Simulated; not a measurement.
**Nudged elastic band, with input and output: B14N14O (part 2 of 3)**

The same run, continued: B14N14O (defect cell, 29 atoms in the cell); DFT PBE, scalar-relativistic, plane waves, PAW, no spin polarisation; cutoff 420 eV, 2×2×2 k-mesh, Gaussian smearing of 0.02 eV. The structure derives from a Materials Project entry. It belongs to a series of runs on one base structure; here: climbing-image band for the jump of O by 1.02 A.

Log, continued:
```
NEB image 3
preconditioner: auto → Resta (q_TF=auto, 2.311 Å⁻¹)  ε∞=3.2  [insulator: Δε(μ)=3.490 eV  Ē_g=15.370 eV  σ=0.020 eV  W_gap=1.00  n_scr=72 (ndim 8)  ℏωp=22.6 eV  f_vac=0.210  D(μ)=0.00/eV (n_scr^D=0)  ε∞_Penn≈3.2]
SCF 45 converged in 7 iterations: F = -8157.198079 eV  dr2 = 3.22e-8
NEB image 4
preconditioner: auto → Resta (q_TF=auto, 2.311 Å⁻¹)  ε∞=3.1  [insulator: Δε(μ)=3.414 eV  Ē_g=15.403 eV  σ=0.020 eV  W_gap=1.00  n_scr=72 (ndim 8)  ℏωp=22.6 eV  f_vac=0.210  D(μ)=0.00/eV (n_scr^D=0)  ε∞_Penn≈3.1]
SCF 46 converged in 6 iterations: F = -8157.426397 eV  dr2 = 7.45e-8
NEB image 5
iter 1 solved again at ethr=9.10e-7 eV; its pass at ethr=3.10e-3 eV (dr2=1.07e-3 eV) is discarded
SCF iter   1: F=—  HF=-8157.650685 eV  |F-HF|=—  |Δ(HF+E_count)|=         —  Δρ=9.13e-4  dr2=1.13e-3  ethr=9.10e-7  ⟨swp⟩=3.5  Hψ=2576  notcnv=0  defer=1
preconditioner: auto → Resta (q_TF=auto, 2.311 Å⁻¹)  ε∞=3.1  [insulator: Δε(μ)=3.321 eV  Ē_g=15.423 eV  σ=0.020 eV  W_gap=1.00  n_scr=72 (ndim 8)  ℏωp=22.6 eV  f_vac=0.211  D(μ)=0.00/eV (n_scr^D=0)  ε∞_Penn≈3.1]
SCF iter   2: F=—  HF=-8157.650471 eV  |F-HF|=—  |Δ(HF+E_count)|=   2.14e-4  Δρ=4.59e-4  dr2=2.55e-4  ethr=9.10e-7  ⟨swp⟩=1.1  Hψ=705  notcnv=0
SCF iter   3: F=—  HF=-8157.650437 eV  |F-HF|=—  |Δ(HF+E_count)|=   3.39e-5  Δρ=5.48e-5  dr2=7.58e-6  ethr=2.16e-7  ⟨swp⟩=2.0  Hψ=1011  notcnv=0
SCF iter   4: F=—  HF=-8157.650297 eV  |F-HF|=—  |Δ(HF+E_count)|=   1.40e-4  Δρ=3.27e-5  dr2=2.85e-6  ethr=6.43e-9  ⟨swp⟩=2.0  Hψ=1203  notcnv=0
SCF iter   5: F=—  HF=-8157.650297 eV  |F-HF|=—  |Δ(HF+E_count)|=   3.76e-7  Δρ=9.87e-6  dr2=2.86e-7  ethr=2.42e-9  ⟨swp⟩=2.0  Hψ=1172  notcnv=0
SCF iter   6: F=-8157.650297 eV  HF=-8157.650297 eV  |F-HF|=2.11e-8  |Δ(HF+E_count)|=   1.13e-8  Δρ=3.46e-6  dr2=4.05e-8  ethr=8.47e-11  ⟨swp⟩=4.5  Hψ=2071  notcnv=0
SCF 47 converged in 6 iterations: F = -8157.650297 eV  dr2 = 4.05e-8
NEB image 1
NSCF: frozen V_eff on 8 k-points
NEB image 2
NSCF: frozen V_eff on 8 k-points
NEB image 4
NSCF: frozen V_eff on 8 k-points
NEB image 5
NSCF: frozen V_eff on 8 k-points
NEB image 3
NSCF: frozen V_eff on 8 k-points
the band table was solved once a step of the walk had ended and its energy, with any forces and stress, was formed, with the checks that follow a solve (3309 applications of the Hamiltonian). They found nothing against the state; the energy, forces and stress were not computed again (output.eigenvalues in the input reference)
NEB iter   9: max|band force component| = 3.538e-2 eV/Å  barrier→ = 0.5027 eV  barrier← = 0.5027 eV  CI = image 3  Δτ_max = 0.0000 Å  (31 SCF iters)
```

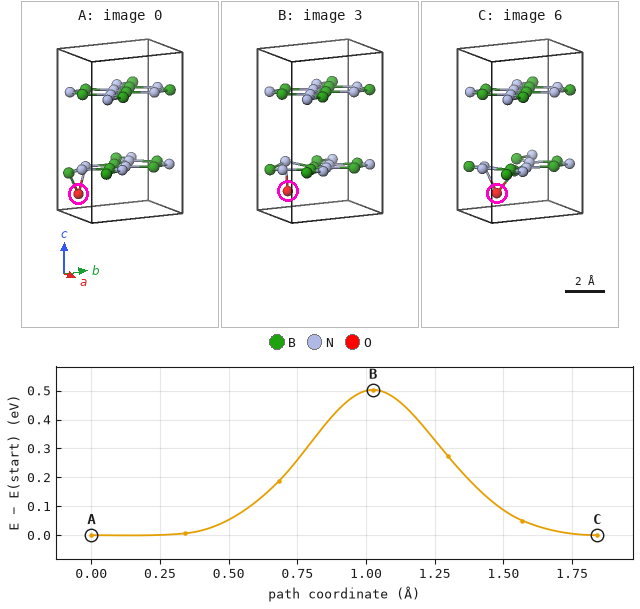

Images of the last band (counted from 0; ball-and-stick, simulation cell, seen slightly off an axis), with the moving atom and its periodic copies ringed, above the energy along the path; the line is a cubic interpolation that uses the forces. The highest image is number 3, 0.503 eV above the start and 0.503 eV above the end (the climbing image); start and end have the same energy. The path is 1.84 Å long, and O29 moves most (1.02 Å). The band converged in 9 iterations.

```
SCF converged after 7 iterations
Free energy (F): -8157.198079 eV
Harris-Foulkes:  -8157.198079 eV  (|F-HF|=1.41e-8)
Internal energy: -8157.198079 eV  (E = F + TS)
E sigma→0 (E₀):  -8157.198079 eV
Fermi energy:    4.409700 eV
--- Per-component energies (eV) ---
  E_band       = -523.027595
  E_kinetic    = 2732.701424
  E_local      = -7096.764846  (includes V_loc(G=0)·N_el)
  E_nonlocal   = 856.002298
  E_hartree    = 2514.884319
  E_xc         = -1361.687848
  E_vxc        = -1691.612374  (∫ρ·V_xc dr)
  E_paw        = -3051.396141  (= ΣΔE_a)
  E_vpaw       = -353.127729  (= ΣTr[D̂ρ^β])
  E_aug_tail   = 0.003703  (compensation charges beyond the density's cutoff)
  E_ewald      = -2750.940988
  E_smearing   = -0.000000  (= −TS)
  E_closure    = -0.000000  (closes the sum)
  Σ components = -8157.198079   (vs F -8157.198079, Δ=0.00e0)
--- Forces (eV/Å), atoms counted from 1 ---
  atom   1  B      0.00083453    -0.00229271     0.00636741
  atom   2  B     -0.00128603     0.00103795    -0.00509460
  atom   3  B      0.00122181     0.00031646     0.00060007
  atom   4  B     -0.00063131    -0.00096949     0.00380118
  atom   5  B      0.00097636    -0.00037097    -0.00098787
  atom   6  B     -0.00237513     0.00118834     0.00343343
  atom   7  B      0.00152499     0.00058927    -0.00176663
  atom   8  B      0.03042624    -0.00689849    -0.00259082
  atom   9  B      0.01149004     0.00780159     0.00567762
  atom  10  B     -0.00177707     0.01661964    -0.00102598
  atom  11  B     -0.02244232     0.01073156    -0.00309824
  atom  12  B     -0.00652100    -0.01195324     0.00961339
  atom  13  B     -0.02712084     0.00781738    -0.00140221
  atom  14  B      0.00751205    -0.02255040    -0.00039520
  atom  15  N     -0.01983725     0.00649054    -0.00613175
  atom  16  N      0.01667861    -0.00967317     0.00806647
  atom  17  N      0.02357035     0.02329745     0.00422047
  atom  18  N      0.01113724    -0.03547434    -0.00808035
  atom  19  N     -0.02562688     0.02190303    -0.00979821
  atom  20  N      0.01054305    -0.01029298     0.00112844
  atom  21  N     -0.00335071     0.00383439     0.00026198
  atom  22  N     -0.00136020    -0.00014363    -0.00511600
  atom  23  N      0.00207250     0.00053089     0.00026730
  atom  24  N     -0.00002357     0.00057599     0.00010948
  atom  25  N      0.00073292    -0.00064613     0.00066930
  atom  26  N     -0.00227468     0.00172583    -0.00085422
  atom  27  N      0.00069030    -0.00228927     0.00092510
  atom  28  N      0.00039768    -0.00000683    -0.00191376
  atom  29  O     -0.00521297    -0.00094268     0.00298365
  max |Σ_I F_I| component: 1.31e-4 eV/Å
--- Band table (eV; the first three rows and the last of 8) ---
  k-point 0: bands = ["-18.1930", "-14.6640", "-14.5734", "-12.7195", "-12.6975", "-12.5703", "-12.5624", "-12.5408", "-12.2759", "-12.2751", "-12.2742", "-12.2719", "-12.2687", "-12.2660", "-11.1030", "-5.4438", "-5.3381", "-4.7693", "-4.6851", "-4.6800", "-4.5952", "-4.2863", "-4.2854", "-4.2848", "-4.2835", "-4.2827", "-4.2818", "-2.8502", "-2.5984", "-2.5545", "-2.2655", "-2.2158", "-2.1060", "-2.0869", "-2.0430", "-1.7467", "-1.7463", "-1.7445", "-1.7436", "-1.7430", "-1.7417", "-1.4314", "-0.4642", "0.0353", "0.5975", "0.6493", "0.6752", "0.9631", "1.0345", "1.0875", "1.0925", "1.1242", "1.1508", "1.1591", "1.2327", "1.6009", "1.6012", "2.3152", "2.6484", "6.3198", "7.5663", "8.5398", "9.0682", "9.1488", "9.1853", "9.3998", "9.4044", "9.4216", "9.4463", "9.4723", "9.5181", "9.9343", "10.6643", "10.9343", "11.4374", "11.4933", "11.5133", "11.7834", "11.9877", "12.4161", "12.6885", "13.6994", "13.7699", "13.8619", "14.1931", "14.2375", "14.2844", "14.3817"]
  k-point 1: bands = ["-18.1929", "-14.6650", "-14.5728", "-12.7192", "-12.6972", "-12.5699", "-12.5619", "-12.5403", "-12.2762", "-12.2756", "-12.2747", "-12.2724", "-12.2699", "-12.2666", "-11.1001", "-5.4441", "-5.3384", "-4.7698", "-4.6853", "-4.6801", "-4.5953", "-4.2864", "-4.2856", "-4.2850", "-4.2830", "-4.2822", "-4.2816", "-2.9143", "-2.5914", "-2.5160", "-2.2399", "-2.1626", "-2.1032", "-2.0892", "-2.0438", "-1.7468", "-1.7465", "-1.7441", "-1.7432", "-1.7430", "-1.7417", "-1.5251", "-0.4363", "0.0691", "0.6765", "0.7423", "0.7720", "0.9674", "1.0091", "1.0359", "1.0466", "1.0511", "1.0615", "1.0860", "1.2014", "1.6004", "1.6007", "2.3399", "2.6639", "6.1740", "8.3785", "8.7907", "9.0047", "9.1026", "9.1535", "9.1663", "9.3499", "9.3573", "9.3606", "9.3770", "9.3893", "9.5075", "9.9016", "10.7653", "12.5072", "12.6172", "12.6526", "12.7540", "12.8018", "12.8119", "12.8412", "12.8878", "12.9611", "13.0732", "13.2789", "13.7071", "13.7820", "13.9560"]
  k-point 2: bands = ["-18.1817", "-14.3047", "-13.9926", "-13.9920", "-13.8871", "-13.1362", "-12.7899", "-12.7878", "-12.4962", "-11.8735", "-11.6386", "-11.6049", "-11.3014", "-11.2979", "-10.9263", "-6.6000", "-6.1170", "-5.9035", "-5.6692", "-5.3035", "-5.3006", "-4.5667", "-4.0909", "-3.7329", "-3.6599", "-3.6568", "-3.4444", "-3.1074", "-3.1051", "-2.4969", "-2.0865", "-1.9043", "-1.5276", "-1.4588", "-1.4018", "-1.2120", "-1.1744", "-1.1563", "-1.1011", "-0.8241", "-0.8202", "-0.7699", "-0.7262", "-0.7245", "-0.4726", "-0.1115", "0.0694", "0.2891", "0.3800", "0.4043", "0.4133", "0.8455", "1.0594", "1.8782", "2.0668", "2.3395", "2.4893", "2.5227", "2.5722", "6.2449", "7.4108", "7.6836", "7.8234", "7.8909", "8.1544", "8.4371", "8.8936", "9.2051", "9.8051", "10.1462", "10.3188", "10.4329", "10.6832", "10.9013", "11.2069", "11.3767", "11.9556", "12.5832", "12.7350", "13.0983", "13.1688", "13.3114", "13.4546", "13.5836", "13.9893", "13.9969", "14.1029", "14.1604"]
  k-point 7: bands = ["-18.1815", "-14.3454", "-13.9945", "-13.9919", "-13.8198", "-13.1342", "-12.7913", "-12.7885", "-12.5467", "-11.8140", "-11.6600", "-11.6052", "-11.3020", "-11.2976", "-10.9512", "-6.5016", "-6.1393", "-5.9032", "-5.6827", "-5.3039", "-5.2996", "-4.6044", "-4.1274", "-3.7123", "-3.6591", "-3.6574", "-3.4997", "-3.1071", "-3.1043", "-2.6288", "-1.9990", "-1.7844", "-1.6237", "-1.3499", "-1.2708", "-1.2139", "-1.1748", "-1.1370", "-1.0892", "-0.8244", "-0.8208", "-0.7937", "-0.7238", "-0.7209", "-0.5934", "-0.1953", "0.0278", "0.2893", "0.3286", "0.4043", "0.4082", "0.7908", "1.4405", "1.8003", "2.0582", "2.1548", "2.4723", "2.5089", "2.6091", "6.2062", "7.5315", "7.7425", "7.8469", "7.8563", "8.0847", "8.6617", "9.4783", "9.6729", "9.7222", "9.8417", "10.0260", "10.1280", "10.3408", "10.6603", "11.7781", "11.9569", "12.1322", "12.2702", "12.4122", "12.6778", "12.8484", "13.3459", "13.3909", "13.5204", "13.8147", "13.9579", "13.9842", "14.1852"]
this run last wrote the band of iteration 9 to [file]
--- NEB band (7 images, 9 band iterations, 358 SCF iterations) ---
  forward barrier  = 0.502716 eV
  backward barrier = 0.502715 eV
  lagrangian_above_aufbau_ev (what the smearing adds, to first order; not taken off the barriers): saddle image +0.000000 eV, end points +0.000000 and +0.000000 eV
  climbing image's point = of an order that was not read
  energies are F+E_penalty+E_count in eV, relative to image 0
  image     s (Å)  Δ vs image 0  max|band force component| (eV/Å)
      0    0.0000      0.000000                                 —
      1    0.3419      0.006325                          1.399e-2
      2    0.6835      0.187737                          1.821e-2
  *   3    1.0249      0.502716                          3.538e-2
      4    1.2969      0.274398                          1.747e-2
      5    1.5688      0.050498                          1.920e-2
      6    1.8408      0.000000                                 —
  climbing-image geometry (image 3):
  cell:  # Å, volume = 319.1989 Å³
    - [1.2560905718, -6.5268380678, 0.0]
    - [-6.280452859, 2.1756126893, 0.0]
    - [0.0, 0.0, -8.3431635353]
  atoms:
    - { symbol: B, position: [0.6133220397767531, 0.5222327386061144, 0.7516632480549951] }
    - { symbol: B, position: [0.3277148940350326, 0.6650485421684489, 0.7517701073976931] }
    - { symbol: B, position: [0.0420568747870268, 0.8080791600473796, 0.7517854290788795] }
    - { symbol: B, position: [0.4704689513373764, 0.09369515350467163, 0.7516231370691501] }
    - { symbol: B, position: [0.1848762128189691, 0.23656688491998426, 0.7515848411526609] }
    - { symbol: B, position: [0.8991101032960623, 0.3793892871362713, 0.7514770544296484] }
    - { symbol: B, position: [0.7562868929650626, 0.9508692657407879, 0.7515213584941586] }
    - { symbol: B, position: [0.6710245883297886, 0.3319874870611558, 0.2858759675832243] }
    - { symbol: B, position: [0.3884496146308125, 0.4756027714330105, 0.2676700405709148] }
    - { symbol: B, position: [0.10088789170835072, 0.6183027700908347, 0.2758809333332649] }
    - { symbol: B, position: [0.5265927450774601, 0.9017751029527139, 0.2786509499061486] }
    - { symbol: B, position: [0.24545816652199734, 0.04587533931249313, 0.26813170089360727] }
    - { symbol: B, position: [0.9450838900080045, 0.1859333636385934, 0.2967796998736495] }
    - { symbol: B, position: [0.8151907462571665, 0.759378296620405, 0.28155698422757397] }
    - { symbol: N, position: [0.6262898722419541, 0.5231620489910397, 0.28267503005536215] }
    - { symbol: N, position: [0.3375712902072132, 0.6645506598047984, 0.26772558103387456] }
    - { symbol: N, position: [0.05283214063917188, 0.8076576809840957, 0.27142899627200173] }
    - { symbol: N, position: [0.48306084012336475, 0.0936106205652044, 0.2828375579196309] }
    - { symbol: N, position: [0.19074981139489777, 0.23526306285389983, 0.3038865055096559] }
    - { symbol: N, position: [0.9088194700439414, 0.380036962984554, 0.2906180910627936] }
    - { symbol: N, position: [0.7649045462633604, 0.9494290224755135, 0.28864373694830503] }
    - { symbol: N, position: [0.6610268684148707, 0.33178735875749044, 0.7516269928116411] }
    - { symbol: N, position: [0.3753384428840938, 0.4746788718480834, 0.7504491359100325] }
    - { symbol: N, position: [0.08960666572309543, 0.6175040125061799, 0.7518537397592703] }
    - { symbol: N, position: [0.5181666951056513, 0.9032155098382162, 0.7520303446685117] }
    - { symbol: N, position: [0.23245772288026467, 0.04605557669518689, 0.7504069154859951] }
    - { symbol: N, position: [0.9466933901106243, 0.1889326372255694, 0.7498665563143201] }
    - { symbol: N, position: [0.8038952805647098, 0.7603772932697459, 0.7518430756341452] }
    - { symbol: O, position: [0.23798651735292267, 0.24480899461755856, 0.12190262254889087] }
```

The last band as extended XYZ (Å, eV, eV/Å):
```
29
Lattice="1.2561 -6.5268 0.0000 -6.2805 2.1756 0.0000 0.0000 0.0000 -8.3432" Properties=species:S:1:pos:R:3:forces:R:3 image=0 energy=-8157.70079
B    -2.5107   -2.9107   -6.2553    0.0012   0.0002   0.0010
B    -3.7665   -0.7358   -6.2549   -0.0007   0.0009   0.0007
B    -5.0241    1.4400   -6.2531    0.0018  -0.0002   0.0013
B     0.0012   -2.9099   -6.2526   -0.0001  -0.0004  -0.0013
B    -1.2536   -0.7360   -6.2565   -0.0001  -0.0001  -0.0027
B    -1.2542   -5.0866   -6.2538    0.0003   0.0010   0.0003
B    -5.0233   -2.9117   -6.2553   -0.0002   0.0001   0.0006
B    -1.2294   -3.5675   -2.4190   -0.0021   0.0017  -0.0022
B    -2.5542   -1.4272   -2.3823    0.0068   0.0042   0.0009
B    -3.7520    0.7778   -2.4357    0.0005  -0.0019   0.0007
B    -5.0209   -1.4102   -2.4257    0.0037   0.0013  -0.0023
B     0.0560   -1.4289   -2.0580   -0.0019   0.0030   0.0018
B     0.0115   -5.6989   -2.4025   -0.0023   0.0002  -0.0001
B    -3.7449   -3.5988   -2.3935    0.0017   0.0008  -0.0010
N    -2.4989   -2.8540   -2.4070   -0.0001  -0.0027   0.0007
N    -3.7620   -0.6820   -2.4383   -0.0001   0.0010   0.0021
N    -4.9802    1.4945   -2.3578   -0.0007  -0.0014   0.0005
N     0.0227   -2.8770   -2.3662   -0.0015  -0.0003   0.0006
N    -1.2863   -0.6534   -2.2624   -0.0050  -0.0093  -0.0002
N    -1.2371   -5.0186   -2.4832   -0.0005  -0.0002  -0.0013
N    -5.0039   -2.8622   -2.4184   -0.0004  -0.0003   0.0003
N    -1.2547   -3.6362   -6.2548    0.0001   0.0003   0.0008
N    -2.5109   -1.4606   -6.2451    0.0011   0.0001  -0.0015
N    -3.7668    0.7150   -6.2569   -0.0001   0.0003   0.0001
N    -5.0229   -1.4608   -6.2578    0.0001   0.0008  -0.0002
N     0.0021   -1.4610   -6.2408   -0.0014   0.0006   0.0009
N     0.0012   -5.8118   -6.2430    0.0007  -0.0002  -0.0002
N    -3.7668   -3.6361   -6.2551    0.0005   0.0003   0.0001
O    -0.7231   -0.9765   -0.8898   -0.0013   0.0002  -0.0007
29
Lattice="1.2561 -6.5268 0.0000 -6.2805 2.1756 0.0000 0.0000 0.0000 -8.3432" Properties=species:S:1:pos:R:3:forces:R:3 image=3 energy=-8157.19808
B    -2.5095   -2.8669   -6.2712    0.0008  -0.0023   0.0064
B    -3.7652   -0.6921   -6.2721   -0.0013   0.0010  -0.0051
B    -5.0223    1.4836   -6.2723    0.0012   0.0003   0.0006
B     0.0025   -2.8668   -6.2709   -0.0006  -0.0010   0.0038
B    -1.2535   -0.6920   -6.2706    0.0010  -0.0004  -0.0010
B    -1.2534   -5.0429   -6.2697   -0.0024   0.0012   0.0034
B    -5.0219   -2.8674   -6.2701    0.0015   0.0006  -0.0018
B    -1.2422   -3.6574   -2.3851    0.0304  -0.0069  -0.0026
B    -2.4991   -1.5006   -2.2332    0.0115   0.0078   0.0057
B    -3.7565    0.6867   -2.3017   -0.0018   0.0166  -0.0010
B    -5.0021   -1.4751   -2.3248   -0.0224   0.0107  -0.0031
B     0.0202   -1.5023   -2.2371   -0.0065  -0.0120   0.0096
B     0.0194   -5.7639   -2.4761   -0.0271   0.0078  -0.0014
B    -3.7453   -3.6685   -2.3491    0.0075  -0.0226  -0.0004
N    -2.4990   -2.9495   -2.3584   -0.0198   0.0065  -0.0061
N    -3.7497   -0.7575   -2.2337    0.0167  -0.0097   0.0081
N    -5.0061    1.4123   -2.2646    0.0236   0.0233   0.0042
N     0.0189   -2.9492   -2.3598    0.0111  -0.0355  -0.0081
N    -1.2380   -0.7332   -2.5354   -0.0256   0.0219  -0.0098
N    -1.2452   -5.1049   -2.4247    0.0105  -0.0103   0.0011
N    -5.0021   -2.9268   -2.4082   -0.0034   0.0038   0.0003
N    -1.2535   -3.5926   -6.2709   -0.0014  -0.0001  -0.0051
N    -2.5097   -1.4171   -6.2611    0.0021   0.0005   0.0003
N    -3.7657    0.7586   -6.2728    0.0000   0.0006   0.0001
N    -5.0217   -1.4169   -6.2743    0.0007  -0.0006   0.0007
N     0.0027   -1.4170   -6.2608   -0.0023   0.0017  -0.0009
N     0.0026   -5.7679   -6.2563    0.0007  -0.0023   0.0009
N    -3.7657   -3.5926   -6.2728    0.0004   0.0000  -0.0019
O    -1.2386   -1.0207   -1.0171   -0.0052  -0.0009   0.0030
```

Time and hardware: a run of the PBE path search behind this (29 atoms in its input) needed 72 s (wall time) on 4 threads of AMD EPYC 9R45 (Zen 5), with a peak memory of 1.8 GiB. Command: `dft run input.yaml --threads 4 --pin off --max-ram 10240MiB --backend cpu --events-out ev --progress --plain --runs-dir out`. The host was shared, so the time is rough. The program was a development build.
